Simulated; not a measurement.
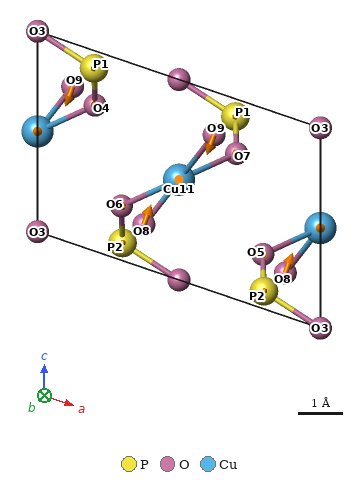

This is a relaxation of a crystal of Cu2P2O7 (set up in C2/m). The starting structure is drawn; orange arrows show the displacements (the part carried along by the change of the cell is left out), 10 times their true length.

Style: ball-and-stick. Shown: the conventional cell (2 times the calculation's cell), along the b axis. Lengths and directions refer to the drawn axes.

The start goes back to a measured structure.

Computed with DFT, PAW plane waves, r2SCAN. (plane-wave cutoff 500 eV; k-point mesh 4 × 4 × 4; occupations gaussian; smearing width 0.0904 eV; no spin polarisation; cell and atoms relaxed; at most 40 steps)

Q: Atoms of which element are displaced furthest, and by how much?

A: Oxygen: up to 0.050 Å, against 0.022 Å for copper.

Q: What did the optimiser do to the structure, and how much energy did it gain?

A: After 6 accepted moves (8 points after the start) the energy has fallen by 0.124 eV per cell of the calculation. Largest force component: 0.92 eV/Å at the start, 0.0022 eV/Å at the end. Pressure: −2.60 GPa at the start and 0.01 GPa at the end. The line search rejected the trial step at point 4 of the run, counted from 0. The SCF was repeated once at an unchanged geometry on a basis and grid sized afresh for the cell, which shifted the energy by 1.8 meV per cell of the calculation at most. The largest moves relative to the cell, 0.050 Å, are those of O atoms. By element the largest moves are O 0.050 Å, Cu 0.022 Å, P 0.009 Å. Cell: a 6.905 → 6.979 Å (+1.1 %), b 8.211 → 8.165 Å (−0.6 %), c 4.628 → 4.559 Å (−1.5 %), β 108.9° → 110.3°. Volume −1.9 %. Some distances before and after: Cu–O 1.959 → 1.913 Å, Cu–O 2.028 → 1.987 Å, O–P 1.535 → 1.553 Å, O–P 1.560 → 1.576 Å. Among the angles between lasting bonds that change: O–Cu–O 81.0° → 76.9°, Cu–O–Cu 99.0° → 103.1°. The space group stays C2/m (No. 12).

Timing: the run behind this (11 atoms in its input) took 5.3 min on 2 threads of Arm Neoverse N1, with a peak memory of 0.8 GiB. Command: `dft run input.yaml --threads 2 --pin off --max-ram 2560MiB --backend cpu --events-out ev --progress --plain --runs-dir out`. The host was shared, so the time is rough. The program was a development build.
